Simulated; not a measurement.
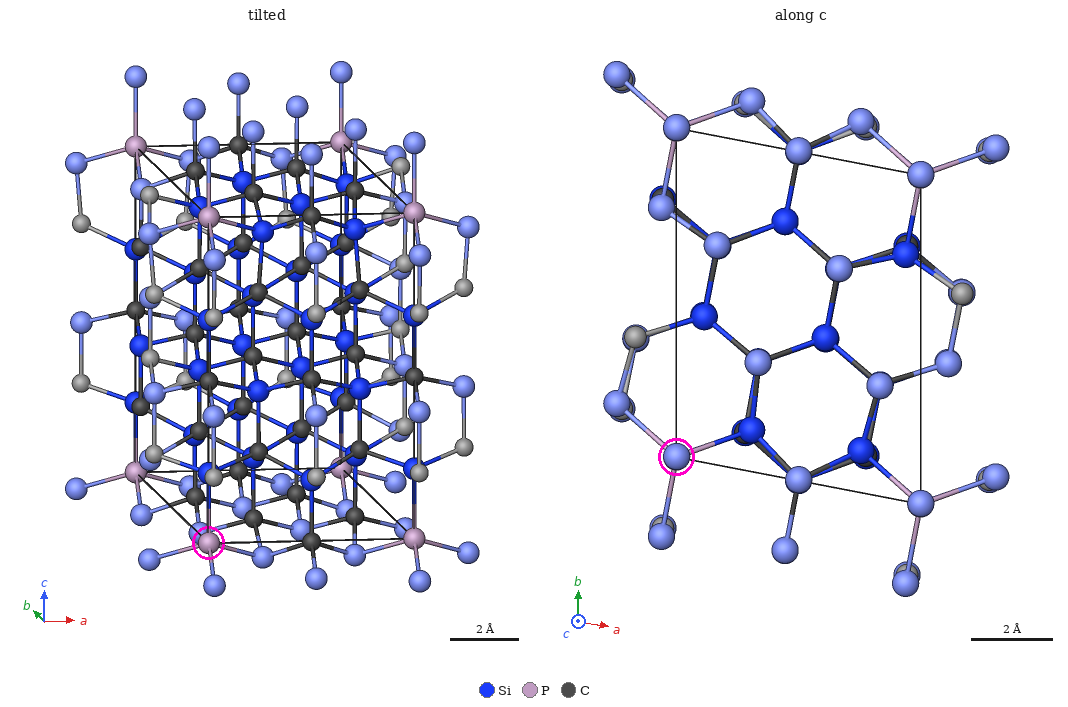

Ball-and-stick representation of a periodic structure, projected slightly off an axis and along the c axis. The cell (the run's own, in a reduced setting) is outlined; an atom on or near a face, edge or corner is repeated at each equivalent position. Neighbours across the faces are drawn wherever a bond reaches them, in fainter colours.

The composition is Si24PC23.

**How is C coordinated?**

Four Si in a distorted tetrahedral arrangement at about 1.8 to 1.9 Å.

**Describe the circled atom and its bonds.**

It is the only phosphorus atom in the cell, bonded to four Si in a tetrahedral arrangement at about 2.1 Å.

**Describe the connectivity.**

The bonds build a three-dimensional framework.

The structure was taken from a structure as deposited in the Crystallography Open Database, repeated into a supercell with a point defect put in. The atoms were relaxed in a fixed cell with the program, DFT, PBE, plane-wave PAW, scalar-relativistic.

At this level of theory the cell isn't at rest (compressed, at 11 GPa), so its distances can differ from those at equilibrium, the more so the softer the solid.

Timing: the run behind this (48 atoms in its input) took 12 min (wall time) on one thread of Arm Neoverse V1, with a peak memory of 1.4 GiB. Command: `dft run input.yaml --threads 1 --pin off --max-ram 3072MiB --backend cpu --events-out ev --progress --plain --runs-dir out`. The host was shared, and the program was a development build.
